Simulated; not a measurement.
**Geometry relaxation, with input and output: SnS (part 1 of 2)**

SnS (Cmcm, 4 atoms in the cell), computed with DFT, PBEsol, plane waves, PAW, no spin polarisation.

The structure derives from a Materials Project entry. Figures and captions count atoms from 1; the log counts them from 0 in places.

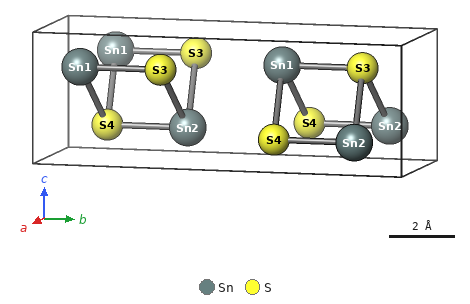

Figure 1. The structure as given in the input (ball-and-stick view of the cell 2 times as large as that of the calculation, set on its symmetry axes, seen slightly off an axis; atoms are numbered from 1 in the order of the input).

The input
```yaml
crystal:
  lattice:
    - [2.0452198587, -5.8981204543, 0.0]
    - [2.0452198587, 5.8981204543, 0.0]
    - [0.0, 0.0, 4.09032326]
  atoms:
    - { symbol: Sn, position: [0.87178216, 0.12821784, 0.75] }
    - { symbol: Sn, position: [0.12821784, 0.87178216, 0.25] }
    - { symbol: S, position: [0.6538745, 0.3461255, 0.75] }
    - { symbol: S, position: [0.3461255, 0.6538745, 0.25] }
kpoints:
  mp_grid: { grid: [6, 6, 6] }
hamiltonian:
  xc: pbesol
scf:
  occupations: { method: fermi_dirac, width: 0.03 }
relax:
  f_tol: 0.01
  cell: {}
  max_steps: 120
output:
  write_density: true
  write_potential: true
  elf: true
  volumetric_format: npy
```

Hardware: 2 threads of AMD EPYC (Zen 3), 144 GiB of memory available, shared host.

Launched with:
```bash
dft run input.yaml --threads 2 --pin off --max-ram 20275MiB --backend cpu --events-out ev --progress --plain --runs-dir out
```

The program's output
```
Engine: dft, x86_64-unknown-linux-gnu
Pseudopotentials: kind: paw
Pseudopotential: Sn, paw, valence charge 14, recommended cutoff 420 eV (normal), Sn.paw
Pseudopotential: S, paw, valence charge 6, recommended cutoff 420 eV (normal), S.paw
Functional definition: PBEsol
  exchange = pbesol_x
  correlation = pbesol_c
Crystal: 4 atoms, lattice volume = 98.683 Å³
Basis set: ecut = 420 eV, 1921 PW (Γ), exchange–correlation on 90×90×60 points (8 copies of the dense FFT grid, shifted against one another)
Bands: 24, of which v1, the nominal top of the filled ones, is band 20 counted from 1 (19 counted from 0)
Symmetry: 8 space group operations
Space group: Cmcm (ITA 63), of the structure as read, at distance tolerance 4.6e-5 Å
k-points: 52 of 216
Non-local potential: Sn, projectors of the file, l = 0: 2, l = 1: 2, l = 2: 2, l = 3: 2
Non-local potential: S, projectors of the file, l = 0: 2, l = 1: 2, l = 2: 2
PAW form: soft (Blöchl's): semilocal exchange-correlation on the pseudo side does not see the compensation charge
PAW frozen core: Sn, regenerated for the run's functional, and the local potential with it (the file was generated under x = pbe(κ = 0.804, μ = 0.2195149727645171), c = pbe(β = 0.06672455060314922))
PAW frozen core: S, regenerated for the run's functional, and the local potential with it (the file was generated under x = pbe(κ = 0.804, μ = 0.2195149727645171), c = pbe(β = 0.06672455060314922))
PAW one-centre angular grid: Sn, 590 points (default); XC on 64 Gauss nodes
PAW one-centre angular grid: S, 110 points (default); XC on 64 Gauss nodes
Initial density: superposition of atomic densities (neutral atoms: chi_scale 0, normalization atom), corrected by the library's trained network
Initial wavefunctions: pseudopotential atomic-orbital guess
Functional: x = pbesol(κ = 0.804, μ = 0.12345679012345678), c = pbesol(β = 0.046)
SCF iter   1: F=—  HF=-13671.219016 eV  |F-HF|=—  |Δ(HF+E_count)|=         —  Δρ=5.13e-3  dr2=4.74e-2  ethr=1.77e-3  ⟨swp⟩=6.7  Hψ=6174  notcnv=0
preconditioner: auto → Resta (q_TF=auto, 2.347 Å⁻¹)  ε∞=3.2  [insulator: Δε(μ)=0.289 eV  Ē_g=16.068 eV  σ=0.030 eV  W_gap=0.98  n_scr=26 (ndim 8)  ℏωp=23.6 eV  f_vac=0.000  D(μ)=0.01/eV (n_scr^D=0)  ε∞_Penn≈3.2]
SCF iter   2: F=—  HF=-13671.204618 eV  |F-HF|=—  |Δ(HF+E_count)|=   1.44e-2  Δρ=1.52e-3  dr2=2.39e-3  ethr=1.18e-4  ⟨swp⟩=2.1  Hψ=2077  notcnv=0
SCF iter   3: F=—  HF=-13671.204038 eV  |F-HF|=—  |Δ(HF+E_count)|=   5.80e-4  Δρ=5.49e-4  dr2=2.65e-4  ethr=5.98e-6  ⟨swp⟩=2.3  Hψ=2154  notcnv=0
SCF iter   4: F=—  HF=-13671.204061 eV  |F-HF|=—  |Δ(HF+E_count)|=   2.25e-5  Δρ=1.81e-4  dr2=3.13e-5  ethr=6.64e-7  ⟨swp⟩=1.4  Hψ=1404  notcnv=0
SCF iter   5: F=—  HF=-13671.204054 eV  |F-HF|=—  |Δ(HF+E_count)|=   6.59e-6  Δρ=2.48e-5  dr2=5.68e-7  ethr=7.83e-8  ⟨swp⟩=2.5  Hψ=1978  notcnv=0
SCF iter   6: F=-13671.204054 eV  HF=-13671.204054 eV  |F-HF|=2.66e-9  |Δ(HF+E_count)|=   4.12e-7  Δρ=4.29e-6  dr2=1.79e-8  ethr=2.50e-10  ⟨swp⟩=9.3  Hψ=8358  notcnv=0
SCF 1 converged in 6 iterations: F = -13671.204054 eV  dr2 = 1.79e-8
  greatest PAW one-centre occupation: 0.993 electrons in one spin orbital (limit 2), on the Sn atom at site 1 (counted from 0), in its partial waves of l = 2
relax step   1: F+E_penalty+E_count = -13671.20405450 eV  Δ(F+E_penalty+E_count) = +0.000e0 eV  max|allowed force component| = 1.004e-1 eV/Å  Δτ_max = 0.0000 Å  P = -1.778 GPa  Ω = 98.683 Å³  (6 SCF iters, dr2 threshold 1.00e-7 eV, accepted)
Crystal: 4 atoms, lattice volume = 88.920 Å³
Basis set: ecut = 420 eV, 1729 PW (Γ), exchange–correlation on 90×90×60 points (8 copies of the dense FFT grid, shifted against one another)
Initial density: handed on by an earlier stage of this run
Initial wavefunctions: those handed on with the density
iter 1 solved again at ethr=5.84e-5 eV; its pass at ethr=3.10e-3 eV (dr2=2.34e-2 eV) is discarded
SCF iter   1: F=—  HF=-13671.236367 eV  |F-HF|=—  |Δ(HF+E_count)|=         —  Δρ=3.69e-3  dr2=2.50e-2  ethr=5.84e-5  ⟨swp⟩=1.9  Hψ=8002  notcnv=0
preconditioner: auto → Resta (q_TF=auto, 2.388 Å⁻¹)  ε∞=3.3  [insulator: Δε(μ)=0.358 eV  Ē_g=16.316 eV  σ=0.030 eV  W_gap=0.73  n_scr=26 (ndim 8)  ℏωp=24.9 eV  f_vac=0.000  D(μ)=0.25/eV (n_scr^D=0)  ε∞_Penn≈3.3]
SCF iter   2: F=—  HF=-13671.231218 eV  |F-HF|=—  |Δ(HF+E_count)|=   5.15e-3  Δρ=1.92e-3  dr2=3.47e-3  ethr=5.84e-5  ⟨swp⟩=2.2  Hψ=1791  notcnv=0
SCF iter   3: F=—  HF=-13671.230546 eV  |F-HF|=—  |Δ(HF+E_count)|=   6.72e-4  Δρ=5.27e-4  dr2=2.60e-4  ethr=8.67e-6  ⟨swp⟩=2.1  Hψ=1621  notcnv=0
SCF iter   4: F=—  HF=-13671.230524 eV  |F-HF|=—  |Δ(HF+E_count)|=   2.12e-5  Δρ=1.01e-4  dr2=1.02e-5  ethr=6.50e-7  ⟨swp⟩=2.3  Hψ=1672  notcnv=0
SCF iter   5: F=—  HF=-13671.230527 eV  |F-HF|=—  |Δ(HF+E_count)|=   2.15e-6  Δρ=2.64e-5  dr2=5.97e-7  ethr=2.55e-8  ⟨swp⟩=3.0  Hψ=2389  notcnv=0
SCF iter   6: F=-13671.230527 eV  HF=-13671.230527 eV  |F-HF|=2.93e-9  |Δ(HF+E_count)|=   1.90e-7  Δρ=5.03e-6  dr2=2.12e-8  ethr=1.00e-9  ⟨swp⟩=9.4  Hψ=9007  notcnv=0
SCF 2 converged in 6 iterations: F = -13671.230527 eV  dr2 = 2.12e-8
relax step   2: F+E_penalty+E_count = -13671.23052672 eV  Δ(F+E_penalty+E_count) = -2.647e-2 eV  max|allowed force component| = 8.980e-2 eV/Å  Δτ_max = 0.0743 Å  P = +2.199 GPa  Ω = 88.920 Å³  energy of the carried Pulay correction = +1.888e-3 eV  (6 SCF iters, dr2 threshold 4.00e-7 eV, accepted)
Crystal: 4 atoms, lattice volume = 93.025 Å³
Basis set: ecut = 420 eV, 1833 PW (Γ), exchange–correlation on 90×90×60 points (8 copies of the dense FFT grid, shifted against one another)
iter 1 solved again at ethr=1.35e-5 eV; its pass at ethr=3.10e-3 eV (dr2=5.40e-3 eV) is discarded
SCF iter   1: F=—  HF=-13671.251753 eV  |F-HF|=—  |Δ(HF+E_count)|=         —  Δρ=1.55e-3  dr2=5.35e-3  ethr=1.35e-5  ⟨swp⟩=2.0  Hψ=8154  notcnv=0
preconditioner: auto → Resta (q_TF=auto, 2.370 Å⁻¹)  ε∞=3.3  [insulator: Δε(μ)=0.152 eV  Ē_g=16.219 eV  σ=0.030 eV  W_gap=0.84  n_scr=26 (ndim 8)  ℏωp=24.3 eV  f_vac=0.000  D(μ)=0.06/eV (n_scr^D=0)  ε∞_Penn≈3.3]
SCF iter   2: F=—  HF=-13671.250718 eV  |F-HF|=—  |Δ(HF+E_count)|=   1.04e-3  Δρ=7.79e-4  dr2=7.54e-4  ethr=1.34e-5  ⟨swp⟩=2.1  Hψ=1735  notcnv=0
SCF iter   3: F=—  HF=-13671.250619 eV  |F-HF|=—  |Δ(HF+E_count)|=   9.83e-5  Δρ=2.56e-4  dr2=7.42e-5  ethr=1.88e-6  ⟨swp⟩=2.3  Hψ=1746  notcnv=0
SCF iter   4: F=—  HF=-13671.250605 eV  |F-HF|=—  |Δ(HF+E_count)|=   1.40e-5  Δρ=5.18e-5  dr2=3.05e-6  ethr=1.85e-7  ⟨swp⟩=2.4  Hψ=1742  notcnv=0
SCF iter   5: F=-13671.250606 eV  HF=-13671.250606 eV  |F-HF|=2.27e-9  |Δ(HF+E_count)|=   4.91e-7  Δρ=1.55e-5  dr2=2.60e-7  ethr=1.00e-9  ⟨swp⟩=10.2  Hψ=9460  notcnv=0
SCF 3 converged in 5 iterations: F = -13671.250606 eV  dr2 = 2.60e-7
  Residual-converged pass: ⟨swp⟩=1.0  Hψ=1456  notcnv=0  max |occ|·‖R‖ = 7.1e-9 eV (tolerance 1.0e-8 eV)  dr2=2.60e-7  dr2_onsite=2.60e-8  max |Δocc| = 6.1e-12
relax step   3: F+E_penalty+E_count = -13671.25060592 eV  Δ(F+E_penalty+E_count) = -2.008e-2 eV  max|allowed force component| = 2.724e-2 eV/Å  Δτ_max = 0.0270 Å  P = -0.166 GPa  Ω = 93.025 Å³  energy of the carried Pulay correction = +1.071e-3 eV  (5 SCF iters, dr2 threshold 4.00e-7 eV, accepted)
Crystal: 4 atoms, lattice volume = 92.402 Å³
Basis set: ecut = 420 eV, 1813 PW (Γ), exchange–correlation on 90×90×60 points (8 copies of the dense FFT grid, shifted against one another)
iter 1 solved again at ethr=8.22e-7 eV; its pass at ethr=3.10e-3 eV (dr2=3.29e-4 eV) is discarded
SCF iter   1: F=—  HF=-13671.251697 eV  |F-HF|=—  |Δ(HF+E_count)|=         —  Δρ=4.66e-4  dr2=3.51e-4  ethr=8.22e-7  ⟨swp⟩=2.9  Hψ=8080  notcnv=0
preconditioner: auto → Resta (q_TF=auto, 2.373 Å⁻¹)  ε∞=3.3  [insulator: Δε(μ)=0.201 eV  Ē_g=16.216 eV  σ=0.030 eV  W_gap=0.93  n_scr=26 (ndim 8)  ℏωp=24.4 eV  f_vac=0.000  D(μ)=0.03/eV (n_scr^D=0)  ε∞_Penn≈3.3]
SCF iter   2: F=—  HF=-13671.251614 eV  |F-HF|=—  |Δ(HF+E_count)|=   8.32e-5  Δρ=2.50e-4  dr2=6.60e-5  ethr=8.22e-7  ⟨swp⟩=2.1  Hψ=1621  notcnv=0
SCF iter   3: F=—  HF=-13671.251583 eV  |F-HF|=—  |Δ(HF+E_count)|=   3.09e-5  Δρ=5.31e-5  dr2=3.62e-6  ethr=1.65e-7  ⟨swp⟩=2.2  Hψ=1682  notcnv=0
SCF iter   4: F=-13671.251582 eV  HF=-13671.251582 eV  |F-HF|=1.19e-8  |Δ(HF+E_count)|=   7.43e-7  Δρ=1.15e-5  dr2=1.06e-7  ethr=3.34e-10  ⟨swp⟩=8.1  Hψ=9187  notcnv=0
SCF 4 converged in 4 iterations: F = -13671.251582 eV  dr2 = 1.06e-7
relax step   4: F+E_penalty+E_count = -13671.25158217 eV  Δ(F+E_penalty+E_count) = -9.763e-4 eV  max|allowed force component| = 2.492e-2 eV/Å  Δτ_max = 0.0106 Å  P = -0.061 GPa  Ω = 92.402 Å³  energy of the carried Pulay correction = +1.193e-3 eV  (4 SCF iters, dr2 threshold 1.33e-7 eV, accepted)
Crystal: 4 atoms, lattice volume = 92.252 Å³
Basis set: ecut = 420 eV, 1805 PW (Γ), exchange–correlation on 90×90×60 points (8 copies of the dense FFT grid, shifted against one another)
iter 1 solved again at ethr=2.94e-7 eV; its pass at ethr=3.10e-3 eV (dr2=1.17e-4 eV) is discarded
SCF iter   1: F=—  HF=-13671.251779 eV  |F-HF|=—  |Δ(HF+E_count)|=         —  Δρ=3.94e-4  dr2=1.08e-4  ethr=2.94e-7  ⟨swp⟩=2.9  Hψ=7431  notcnv=0
preconditioner: auto → Resta (q_TF=auto, 2.374 Å⁻¹)  ε∞=3.3  [insulator: Δε(μ)=0.176 eV  Ē_g=16.233 eV  σ=0.030 eV  W_gap=0.89  n_scr=26 (ndim 8)  ℏωp=24.5 eV  f_vac=0.000  D(μ)=0.04/eV (n_scr^D=0)  ε∞_Penn≈3.3]
SCF iter   2: F=—  HF=-13671.251761 eV  |F-HF|=—  |Δ(HF+E_count)|=   1.79e-5  Δρ=2.07e-4  dr2=2.60e-5  ethr=2.69e-7  ⟨swp⟩=2.3  Hψ=2061  notcnv=0
SCF iter   3: F=—  HF=-13671.251739 eV  |F-HF|=—  |Δ(HF+E_count)|=   2.23e-5  Δρ=3.81e-5  dr2=1.34e-6  ethr=6.49e-8  ⟨swp⟩=1.0  Hψ=1256  notcnv=0
SCF iter   4: F=-13671.251738 eV  HF=-13671.251738 eV  |F-HF|=2.09e-9  |Δ(HF+E_count)|=   2.58e-7  Δρ=6.11e-6  dr2=2.70e-8  ethr=1.82e-10  ⟨swp⟩=7.6  Hψ=9066  notcnv=0
SCF 5 converged in 4 iterations: F = -13671.251738 eV  dr2 = 2.70e-8
relax step   5: F+E_penalty+E_count = -13671.25173836 eV  Δ(F+E_penalty+E_count) = -1.562e-4 eV  max|allowed force component| = 2.468e-2 eV/Å  Δτ_max = 0.0076 Å  P = +0.064 GPa  Ω = 92.252 Å³  energy of the carried Pulay correction = +1.222e-3 eV  (4 SCF iters, dr2 threshold 7.28e-8 eV, accepted)
Crystal: 4 atoms, lattice volume = 92.300 Å³
iter 1 solved again at ethr=4.54e-8 eV; its pass at ethr=3.10e-3 eV (dr2=1.82e-5 eV) is discarded
SCF iter   1: F=—  HF=-13671.251833 eV  |F-HF|=—  |Δ(HF+E_count)|=         —  Δρ=1.66e-4  dr2=1.72e-5  ethr=4.54e-8  ⟨swp⟩=3.0  Hψ=7464  notcnv=0
preconditioner: auto → Resta (q_TF=auto, 2.373 Å⁻¹)  ε∞=3.3  [insulator: Δε(μ)=0.175 eV  Ē_g=16.227 eV  σ=0.030 eV  W_gap=0.89  n_scr=26 (ndim 8)  ℏωp=24.4 eV  f_vac=0.000  D(μ)=0.04/eV (n_scr^D=0)  ε∞_Penn≈3.3]
SCF iter   2: F=—  HF=-13671.251814 eV  |F-HF|=—  |Δ(HF+E_count)|=   1.94e-5  Δρ=8.52e-5  dr2=3.57e-6  ethr=4.30e-8  ⟨swp⟩=2.5  Hψ=2173  notcnv=0
SCF iter   3: F=—  HF=-13671.251813 eV  |F-HF|=—  |Δ(HF+E_count)|=   5.49e-7  Δρ=1.88e-5  dr2=2.35e-7  ethr=8.92e-9  ⟨swp⟩=1.0  Hψ=1248  notcnv=0
SCF iter   4: F=-13671.251813 eV  HF=-13671.251813 eV  |F-HF|=9.64e-11  |Δ(HF+E_count)|=   2.47e-8  Δρ=2.60e-6  dr2=5.17e-9  ethr=1.20e-10  ⟨swp⟩=8.8  Hψ=7745  notcnv=0
SCF 6 converged in 4 iterations: F = -13671.251813 eV  dr2 = 5.17e-9
relax step   6: F+E_penalty+E_count = -13671.25181342 eV  Δ(F+E_penalty+E_count) = -7.506e-5 eV  max|allowed force component| = 1.125e-2 eV/Å  Δτ_max = 0.0034 Å  P = +0.018 GPa  Ω = 92.300 Å³  energy of the carried Pulay correction = +1.213e-3 eV  (4 SCF iters, dr2 threshold 4.82e-8 eV, accepted)
Crystal: 4 atoms, lattice volume = 92.281 Å³
iter 1 solved again at ethr=6.82e-9 eV; its pass at ethr=3.10e-3 eV (dr2=2.73e-6 eV) is discarded
SCF iter   1: F=—  HF=-13671.251858 eV  |F-HF|=—  |Δ(HF+E_count)|=         —  Δρ=6.18e-5  dr2=3.92e-6  ethr=6.82e-9  ⟨swp⟩=3.1  Hψ=7604  notcnv=0
preconditioner: auto → Resta (q_TF=auto, 2.373 Å⁻¹)  ε∞=3.3  [insulator: Δε(μ)=0.166 eV  Ē_g=16.227 eV  σ=0.030 eV  W_gap=0.87  n_scr=26 (ndim 8)  ℏωp=24.4 eV  f_vac=0.000  D(μ)=0.05/eV (n_scr^D=0)  ε∞_Penn≈3.3]
SCF iter   2: F=—  HF=-13671.251841 eV  |F-HF|=—  |Δ(HF+E_count)|=   1.71e-5  Δρ=3.15e-5  dr2=7.29e-7  ethr=6.82e-9  ⟨swp⟩=2.0  Hψ=1627  notcnv=0
SCF iter   3: F=—  HF=-13671.251840 eV  |F-HF|=—  |Δ(HF+E_count)|=   2.01e-7  Δρ=7.50e-6  dr2=4.07e-8  ethr=1.82e-9  ⟨swp⟩=2.1  Hψ=1639  notcnv=0
SCF iter   4: F=-13671.251840 eV  HF=-13671.251840 eV  |F-HF|=3.98e-10  |Δ(HF+E_count)|=   5.76e-9  Δρ=1.14e-6  dr2=1.61e-9  ethr=3.87e-11  ⟨swp⟩=8.4  Hψ=7477  notcnv=0
SCF 7 converged in 4 iterations: F = -13671.251840 eV  dr2 = 1.61e-9
relax step   7: F+E_penalty+E_count = -13671.25184036 eV  Δ(F+E_penalty+E_count) = -2.694e-5 eV  max|allowed force component| = 4.223e-4 eV/Å  Δτ_max = 0.0014 Å  P = -0.002 GPa  Ω = 92.281 Å³  energy of the carried Pulay correction = +1.216e-3 eV  (4 SCF iters, dr2 threshold 1.55e-8 eV, accepted)
Initial wavefunctions: pseudopotential atomic-orbital guess (no wavefunctions were taken with the density)
iter 1 solved again at ethr=2.02e-7 eV; its pass at ethr=3.10e-3 eV (dr2=8.07e-5 eV) is discarded
SCF iter   1: F=—  HF=-13671.250719 eV  |F-HF|=—  |Δ(HF+E_count)|=         —  Δρ=6.17e-5  dr2=4.90e-7  ethr=2.02e-7  ⟨swp⟩=3.1  Hψ=9409  notcnv=0
preconditioner: auto → Resta (q_TF=auto, 2.373 Å⁻¹)  ε∞=3.3  [insulator: Δε(μ)=0.166 eV  Ē_g=16.228 eV  σ=0.030 eV  W_gap=0.87  n_scr=26 (ndim 8)  ℏωp=24.4 eV  f_vac=0.000  D(μ)=0.05/eV (n_scr^D=0)  ε∞_Penn≈3.3]
SCF iter   2: F=—  HF=-13671.250701 eV  |F-HF|=—  |Δ(HF+E_count)|=   1.86e-5  Δρ=3.09e-5  dr2=1.28e-7  ethr=1.22e-9  ⟨swp⟩=2.1  Hψ=2218  notcnv=0
SCF iter   3: F=—  HF=-13671.250701 eV  |F-HF|=—  |Δ(HF+E_count)|=   2.58e-7  Δρ=5.38e-6  dr2=7.05e-9  ethr=3.21e-10  ⟨swp⟩=2.2  Hψ=2078  notcnv=0
SCF iter   4: F=—  HF=-13671.250701 eV  |F-HF|=—  |Δ(HF+E_count)|=   6.62e-9  Δρ=5.41e-7  dr2=3.41e-10  ethr=1.76e-11  ⟨swp⟩=2.0  Hψ=1710  notcnv=0
SCF iter   5: F=-13671.250701 eV  HF=-13671.250701 eV  |F-HF|=0.00e0  |Δ(HF+E_count)|=  1.02e-10  Δρ=1.42e-7  dr2=9.99e-12  ethr=1.00e-12  ⟨swp⟩=7.4  Hψ=6686  notcnv=0
SCF 8 converged in 5 iterations: F = -13671.250701 eV  dr2 = 9.99e-12
relax step   8: F+E_penalty+E_count = -13671.25070079 eV  Δ(F+E_penalty+E_count) = +1.140e-3 eV  max|allowed force component| = 1.546e-4 eV/Å  Δτ_max = 0.0000 Å  P = -0.004 GPa  Ω = 92.281 Å³  stress off target by 7.96e-3 GPa  SCF on the basis re-selected at this cell (its energy is not comparable with the rows above)  (5 SCF iters)
```

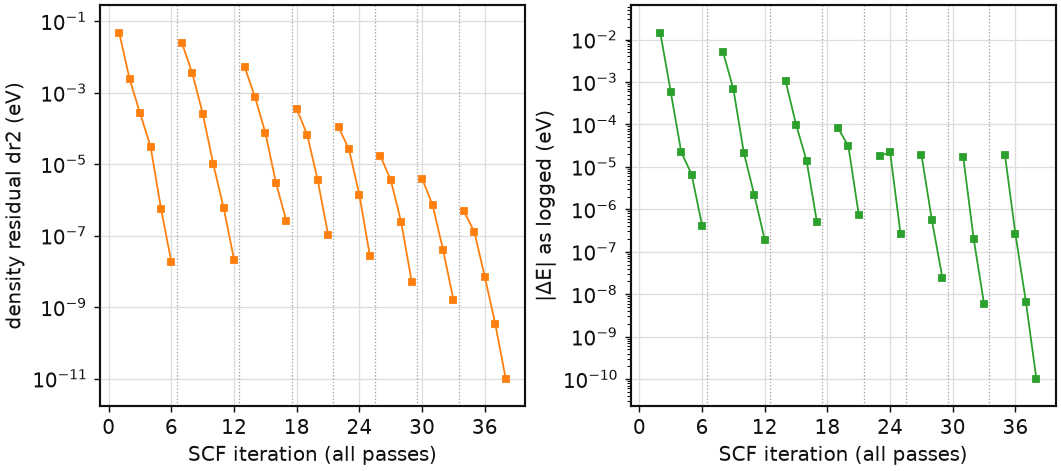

Figure 2. Convergence of the self-consistent field: density residual dr2 and size of the energy change against the SCF iteration. The dotted lines part the SCF passes of the relaxation: geometry steps, rejected trials and re-solves on a re-selected basis. The 8 passes take 4 to 6 iterations each, 38 in all.

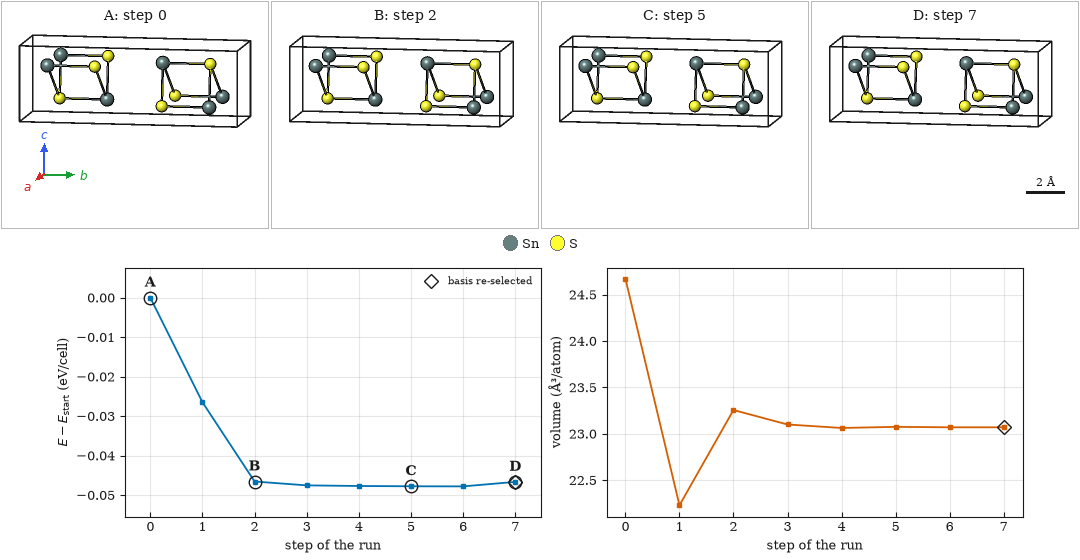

Figure 3. Frames of the relaxation (ball-and-stick view of the cell 2 times as large as that of the calculation, set on its symmetry axes, seen slightly off an axis) above the curves, on which the letters mark them (the first geometry is step 0 here and step 1 in the log).

Cost: the PBEsol relaxation behind this (4 atoms in its input) needed 20 s on 2 threads of AMD EPYC 7R13 (Zen 3). The machine was shared, and the program was a development build.
